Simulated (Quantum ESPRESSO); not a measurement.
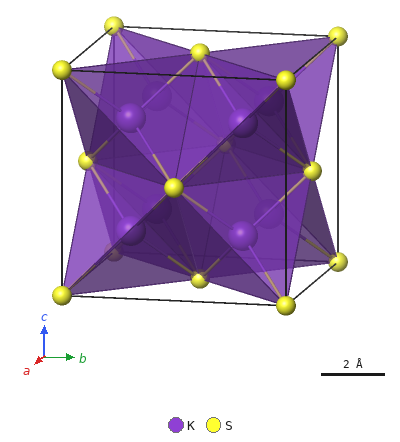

Fig. 1: The structure as given in the input (polyhedral view of the cell 4 times as large as that of the calculation, set on its symmetry axes, seen slightly off an axis; polyhedra are completed across the faces of the cell).

Band-structure run, with input and output: K2S (part 1 of 2)

- system: K2S (Fm-3m, 3 atoms in the cell)
- method: Kohn-Sham DFT of a periodic cell, r2SCAN, SG15 PBE 1.2, no spin polarisation (Quantum ESPRESSO 7.5)

The structure derives from a Materials Project entry.

Input:
```
&CONTROL
  calculation = 'scf'
  prefix = 'pwscf'
  outdir = './tmp'
  pseudo_dir = './pseudo'
  tprnfor = .true.
  tstress = .true.
  disk_io = 'low'
/
&SYSTEM
  ibrav = 0
  nat = 3
  ntyp = 2
  ecutwfc = 70
  nbnd = 19
  input_dft = 'r2scan'
  occupations = 'smearing'
  smearing = 'fd'
  degauss = 0.00367493
  nosym = .true.
/
&ELECTRONS
  conv_thr = 1d-08
  electron_maxstep = 120
  mixing_beta = 0.5
/
ATOMIC_SPECIES
K     39.0983 K_ONCV_PBE-1.2.upf
S     32.0600 S_ONCV_PBE-1.2.upf
CELL_PARAMETERS angstrom
   0.0000000000    3.7069394613    3.7069394613
   3.7069394613    0.0000000000    3.7069394613
   3.7069394613    3.7069394613    0.0000000000
ATOMIC_POSITIONS crystal
K      0.2500000000    0.2500000000    0.2500000000
K      0.7500000000    0.7500000000    0.7500000000
S      0.0000000000    0.0000000000    0.0000000000
K_POINTS automatic
4 4 4 0 0 0
```

File bands.in:
```
&CONTROL
  calculation = 'bands'
  prefix = 'pwscf'
  outdir = './tmp'
  pseudo_dir = './pseudo'
  disk_io = 'low'
  verbosity = 'high'
/
&SYSTEM
  ibrav = 0
  nat = 3
  ntyp = 2
  ecutwfc = 70
  nbnd = 19
  input_dft = 'r2scan'
  occupations = 'smearing'
  smearing = 'fd'
  degauss = 0.00367493
  nosym = .true.
/
&ELECTRONS
  conv_thr = 1d-08
  electron_maxstep = 120
  mixing_beta = 0.5
  diago_full_acc = .true.
  startingwfc = 'random'
/
ATOMIC_SPECIES
K     39.0983 K_ONCV_PBE-1.2.upf
S     32.0600 S_ONCV_PBE-1.2.upf
CELL_PARAMETERS angstrom
   0.0000000000    3.7069394613    3.7069394613
   3.7069394613    0.0000000000    3.7069394613
   3.7069394613    3.7069394613    0.0000000000
ATOMIC_POSITIONS crystal
K      0.2500000000    0.2500000000    0.2500000000
K      0.7500000000    0.7500000000    0.7500000000
S      0.0000000000    0.0000000000    0.0000000000
K_POINTS crystal
60
 0.0000000000  0.0000000000  0.0000000000 1
 0.0625000000  0.0000000000  0.0625000000 1
 0.1250000000  0.0000000000  0.1250000000 1
 0.1875000000  0.0000000000  0.1875000000 1
 0.2500000000  0.0000000000  0.2500000000 1
 0.3125000000  0.0000000000  0.3125000000 1
 0.3750000000  0.0000000000  0.3750000000 1
 0.4375000000  0.0000000000  0.4375000000 1
 0.5000000000  0.0000000000  0.5000000000 1
 0.5000000000  0.0625000000  0.5625000000 1
 0.5000000000  0.1250000000  0.6250000000 1
 0.5000000000  0.1875000000  0.6875000000 1
 0.5000000000  0.2500000000  0.7500000000 1
 0.4375000000  0.3125000000  0.7500000000 1
 0.3750000000  0.3750000000  0.7500000000 1
 0.3375000000  0.3375000000  0.6750000000 1
 0.3000000000  0.3000000000  0.6000000000 1
 0.2625000000  0.2625000000  0.5250000000 1
 0.2250000000  0.2250000000  0.4500000000 1
 0.1875000000  0.1875000000  0.3750000000 1
 0.1500000000  0.1500000000  0.3000000000 1
 0.1125000000  0.1125000000  0.2250000000 1
 0.0750000000  0.0750000000  0.1500000000 1
 0.0375000000  0.0375000000  0.0750000000 1
 0.0000000000  0.0000000000  0.0000000000 1
 0.0625000000  0.0625000000  0.0625000000 1
 0.1250000000  0.1250000000  0.1250000000 1
 0.1875000000  0.1875000000  0.1875000000 1
 0.2500000000  0.2500000000  0.2500000000 1
 0.3125000000  0.3125000000  0.3125000000 1
 0.3750000000  0.3750000000  0.3750000000 1
 0.4375000000  0.4375000000  0.4375000000 1
 0.5000000000  0.5000000000  0.5000000000 1
 0.5250000000  0.4500000000  0.5250000000 1
 0.5500000000  0.4000000000  0.5500000000 1
 0.5750000000  0.3500000000  0.5750000000 1
 0.6000000000  0.3000000000  0.6000000000 1
 0.6250000000  0.2500000000  0.6250000000 1
 0.5833333333  0.2500000000  0.6666666667 1
 0.5416666667  0.2500000000  0.7083333333 1
 0.5000000000  0.2500000000  0.7500000000 1
 0.5000000000  0.2857142857  0.7142857143 1
 0.5000000000  0.3214285714  0.6785714286 1
 0.5000000000  0.3571428571  0.6428571429 1
 0.5000000000  0.3928571429  0.6071428571 1
 0.5000000000  0.4285714286  0.5714285714 1
 0.5000000000  0.4642857143  0.5357142857 1
 0.5000000000  0.5000000000  0.5000000000 1
 0.4821428571  0.4821428571  0.5357142857 1
 0.4642857143  0.4642857143  0.5714285714 1
 0.4464285714  0.4464285714  0.6071428571 1
 0.4285714286  0.4285714286  0.6428571429 1
 0.4107142857  0.4107142857  0.6785714286 1
 0.3928571429  0.3928571429  0.7142857143 1
 0.3750000000  0.3750000000  0.7500000000 1
 0.6250000000  0.2500000000  0.6250000000 1
 0.5937500000  0.1875000000  0.5937500000 1
 0.5625000000  0.1250000000  0.5625000000 1
 0.5312500000  0.0625000000  0.5312500000 1
 0.5000000000  0.0000000000  0.5000000000 1
```

Run on 2 threads of AMD EPYC (Zen 3), 64 GiB of memory available, shared host.

Command:
```bash
OMP_NUM_THREADS=1 mpirun -n 2 pw.x -nk 2 -in pw.in > pw.out
OMP_NUM_THREADS=1 mpirun -n 2 pw.x -nk 2 -in bands.in > bands.out
```

Output:
```
This program is part of the open-source Quantum ESPRESSO suite
     for quantum simulation of materials; please cite
         "P. Giannozzi et al., J. Phys.:Condens. Matter 21 395502 (2009);
         "P. Giannozzi et al., J. Phys.:Condens. Matter 29 465901 (2017);
         "P. Giannozzi et al., J. Chem. Phys. 152 154105 (2020);
          URL
     in publications or presentations arising from this work. More details at

     IMPORTANT: XC functional enforced from input :
     Exchange-correlation= R2SCAN
                           (   0   0   0   0   0 497 498)
     Any further DFT definition will be discarded
     Please, verify this is what you really want

     K-points division:     npool     =       2
     Subspace diagonalization in iterative solution of the eigenvalue problem:
     a serial algorithm will be used

     G-vector sticks info
     --------------------
     sticks:   dense  smooth     PW     G-vecs:    dense   smooth      PW
     Sum        1891    1891    547                54313    54313    8363

     Using Slab Decomposition

     bravais-lattice index     =            0
     lattice parameter (alat)  =       9.9067  a.u.
     unit-cell volume          =     687.5006 (a.u.)^3
     number of atoms/cell      =            3
     number of atomic types    =            2
     number of electrons       =        24.00
     number of Kohn-Sham states=           19
     kinetic-energy cutoff     =      70.0000  Ry
     charge density cutoff     =     280.0000  Ry
     scf convergence threshold =      1.0E-08
     mixing beta               =       0.5000
     number of iterations used =            8  plain     mixing
     Exchange-correlation= R2SCAN
                           (   0   0   0   0   0 497 498)

     celldm(1)=   9.906708  celldm(2)=   0.000000  celldm(3)=   0.000000
     celldm(4)=   0.000000  celldm(5)=   0.000000  celldm(6)=   0.000000

     crystal axes: (cart. coord. in units of alat)
               a(1) = (   0.000000   0.707107   0.707107 )
               a(2) = (   0.707107   0.000000   0.707107 )
               a(3) = (   0.707107   0.707107   0.000000 )

     reciprocal axes: (cart. coord. in units 2 pi/alat)
               b(1) = ( -0.707107  0.707107  0.707107 )
               b(2) = (  0.707107 -0.707107  0.707107 )
               b(3) = (  0.707107  0.707107 -0.707107 )

     PseudoPot. # 1 for K  read from file:
     K_ONCV_PBE-1.2.upf
     Pseudo is Norm-conserving, Zval =  9.0
     Generated using ONCVPSP code by D. R. Hamann
     Using radial grid of  602 points,  6 beta functions with:
                l(1) =   0
                l(2) =   0
                l(3) =   1
                l(4) =   1
                l(5) =   2
                l(6) =   2

     PseudoPot. # 2 for S  read from file:
     S_ONCV_PBE-1.2.upf
     Pseudo is Norm-conserving, Zval =  6.0
     Generated using ONCVPSP code by D. R. Hamann
     Using radial grid of  602 points,  4 beta functions with:
                l(1) =   0
                l(2) =   0
                l(3) =   1
                l(4) =   1

     atomic species   valence    mass     pseudopotential
     K                 9.00    39.09830     K ( 1.00)
     S                 6.00    32.06000     S ( 1.00)

     No symmetry found

   Cartesian axes

     site n.     atom                  positions (alat units)
         1        K      tau(   1) = (   0.3535534   0.3535534   0.3535534  )
         2        K      tau(   2) = (   1.0606602   1.0606602   1.0606602  )
         3        S      tau(   3) = (   0.0000000   0.0000000   0.0000000  )

     number of k points=    36  Fermi-Dirac smearing, width (Ry)=  0.0037
                       cart. coord. in units 2pi/alat
        k(    1) = (   0.0000000   0.0000000   0.0000000), wk =   0.0312500
        k(    2) = (   0.1767767   0.1767767  -0.1767767), wk =   0.0625000
        k(    3) = (  -0.3535534  -0.3535534   0.3535534), wk =   0.0312500
        k(    4) = (   0.1767767  -0.1767767   0.1767767), wk =   0.0625000
        k(    5) = (   0.3535534   0.0000000   0.0000000), wk =   0.0625000
        k(    6) = (  -0.1767767  -0.5303301   0.5303301), wk =   0.0625000
        k(    7) = (   0.0000000  -0.3535534   0.3535534), wk =   0.0625000
        k(    8) = (  -0.3535534   0.3535534  -0.3535534), wk =   0.0312500
        k(    9) = (  -0.1767767   0.5303301  -0.5303301), wk =   0.0625000
        k(   10) = (  -0.7071068   0.0000000   0.0000000), wk =   0.0312500
        k(   11) = (  -0.1767767   0.1767767   0.1767767), wk =   0.0625000
        k(   12) = (   0.0000000   0.3535534   0.0000000), wk =   0.0625000
        k(   13) = (  -0.5303301  -0.1767767   0.5303301), wk =   0.0625000
        k(   14) = (  -0.3535534   0.0000000   0.3535534), wk =   0.0625000
        k(   15) = (   0.0000000   0.0000000   0.3535534), wk =   0.0625000
        k(   16) = (   0.1767767   0.1767767   0.1767767), wk =   0.0625000
        k(   17) = (  -0.3535534  -0.3535534   0.7071068), wk =   0.0625000
        k(   18) = (  -0.1767767  -0.1767767   0.5303301), wk =   0.0625000
        k(   19) = (  -0.5303301   0.5303301  -0.1767767), wk =   0.0625000
        k(   20) = (  -0.3535534   0.7071068  -0.3535534), wk =   0.0625000
        k(   21) = (  -0.8838835   0.1767767   0.1767767), wk =   0.0625000
        k(   22) = (  -0.7071068   0.3535534   0.0000000), wk =   0.0625000
        k(   23) = (  -0.3535534   0.3535534   0.0000000), wk =   0.0625000
        k(   24) = (  -0.1767767   0.5303301  -0.1767767), wk =   0.0625000
        k(   25) = (  -0.7071068   0.0000000   0.3535534), wk =   0.0625000
        k(   26) = (  -0.5303301   0.1767767   0.1767767), wk =   0.0625000
        k(   27) = (   0.3535534  -0.3535534  -0.3535534), wk =   0.0312500
        k(   28) = (   0.5303301  -0.1767767  -0.5303301), wk =   0.0625000
        k(   29) = (   0.0000000  -0.7071068   0.0000000), wk =   0.0312500
        k(   30) = (   0.5303301  -0.5303301  -0.1767767), wk =   0.0625000
        k(   31) = (   0.7071068  -0.3535534  -0.3535534), wk =   0.0625000
        k(   32) = (   0.1767767  -0.8838835   0.1767767), wk =   0.0625000
        k(   33) = (   0.3535534  -0.7071068   0.0000000), wk =   0.0625000
        k(   34) = (   0.0000000   0.0000000  -0.7071068), wk =   0.0312500
        k(   35) = (   0.1767767   0.1767767  -0.8838835), wk =   0.0625000
        k(   36) = (  -0.3535534  -0.3535534  -0.3535534), wk =   0.0312500

     Dense  grid:    54313 G-vectors     FFT dimensions: (  54,  54,  54)

     WARNING: libxc functional with ID  497 depends
      on external parameters: check the user_guide of
      QE if you need to modify them or to check their
      default values.

     WARNING: libxc functional with ID  498 depends
      on external parameters: check the user_guide of
      QE if you need to modify them or to check their
      default values.

     Initial potential from superposition of free atoms

     starting charge      23.4600, renormalised to      24.0000
     Starting wfcs are random

     Self-consistent Calculation

     iteration #  1     ecut=    70.00 Ry     beta= 0.50
     Davidson diagonalization with overlap
     ethr =  1.00E-02,  avg # of iterations =  9.1

     total energy              =    -134.37896749 Ry
     estimated scf accuracy    <       5.02582252 Ry

     iteration #  2     ecut=    70.00 Ry     beta= 0.50
     Davidson diagonalization with overlap
     ethr =  1.00E-02,  avg # of iterations =  1.0

     total energy              =    -134.48827177 Ry
     estimated scf accuracy    <       1.25032782 Ry

     iteration #  3     ecut=    70.00 Ry     beta= 0.50
     Davidson diagonalization with overlap
     ethr =  5.21E-03,  avg # of iterations =  1.0

     total energy              =    -134.49997030 Ry
     estimated scf accuracy    <       0.04440754 Ry

     iteration #  4     ecut=    70.00 Ry     beta= 0.50
     Davidson diagonalization with overlap
     ethr =  1.85E-04,  avg # of iterations =  6.6

     total energy              =    -134.50308883 Ry
     estimated scf accuracy    <       0.00042654 Ry

     iteration #  5     ecut=    70.00 Ry     beta= 0.50
     Davidson diagonalization with overlap
     c_bands:  1 eigenvalues not converged
     c_bands:  1 eigenvalues not converged
     c_bands:  1 eigenvalues not converged
     c_bands:  1 eigenvalues not converged
     ethr =  1.78E-06,  avg # of iterations = 15.2

     total energy              =    -134.50361364 Ry
     estimated scf accuracy    <       0.00005096 Ry

     iteration #  6     ecut=    70.00 Ry     beta= 0.50
     Davidson diagonalization with overlap
     c_bands:  1 eigenvalues not converged
     ethr =  2.12E-07,  avg # of iterations =  2.4

     total energy              =    -134.50361531 Ry
     estimated scf accuracy    <       0.00000618 Ry

     iteration #  7     ecut=    70.00 Ry     beta= 0.50
     Davidson diagonalization with overlap
     ethr =  2.58E-08,  avg # of iterations =  2.1

     total energy              =    -134.50361629 Ry
     estimated scf accuracy    <       0.00000019 Ry

     iteration #  8     ecut=    70.00 Ry     beta= 0.50
     Davidson diagonalization with overlap
     ethr =  7.78E-10,  avg # of iterations =  3.8

     total energy              =    -134.50361637 Ry
     estimated scf accuracy    <       0.00000004 Ry
```

The r2SCAN band structure behind this (3 atoms in its input) took 7.3 min of wall time on 2 MPI ranks of AMD EPYC 7R43 (Zen 3). The machine was shared with other jobs, which can slow a run.
